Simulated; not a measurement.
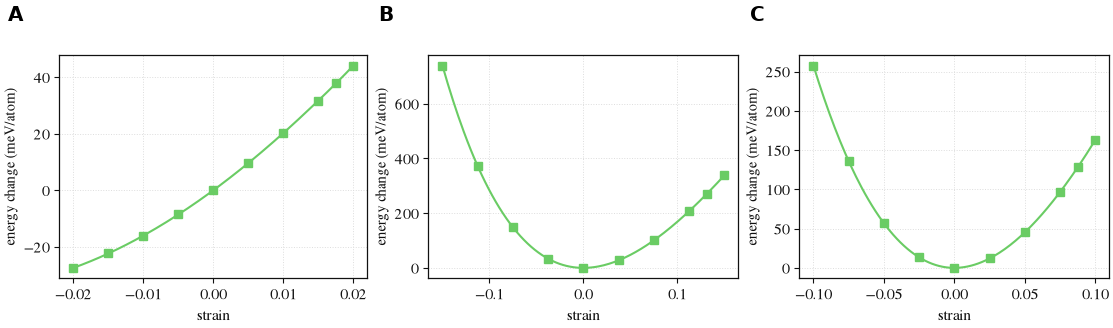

Each panel shows the energy change against strain for one of these solids: C, Cmmm (No. 65), 5.7 Å³/atom, strain pattern [1, 0, 0, 0, 0, 0]; CaF₂, P4/mmm (No. 123), 12.8 Å³/atom, strain pattern [1, 1, 0, 0, 0, 0]; Cu, Fm-3m (No. 225), 11.8 Å³/atom, strain pattern [1, 1, 0, 0, 0, 0].

Calculation: homogeneous strain of a crystal along one Voigt pattern with engineering shear, fractional coordinates fixed, by plane-wave density functional theory with PAW datasets, free energies less that of the undisturbed cell, pressure positive in compression; scalar-relativistic. Level: LDA, no spin polarisation.

Match the panels to the solids.

A is Cu (energy change from −27.46 meV/atom to 44.13 meV/atom); B is C (energy change from 0 meV/atom to 740 meV/atom); C is CaF₂ (energy change from 0 meV/atom to 258 meV/atom).

For Cu, limits of the calculation: cutoff under the advised one; reference crystal is not relaxed.

Timing: 30 of the runs behind this (LDA single point) needed 2.4 to 18 s of wall time each (median 7.6 s), on 1 to 2 threads of AMD EPYC (Zen 3) or Intel Xeon at 2.5 GHz (Skylake/Cascade Lake). The hosts were shared, so the times are rough. The program was a development build.
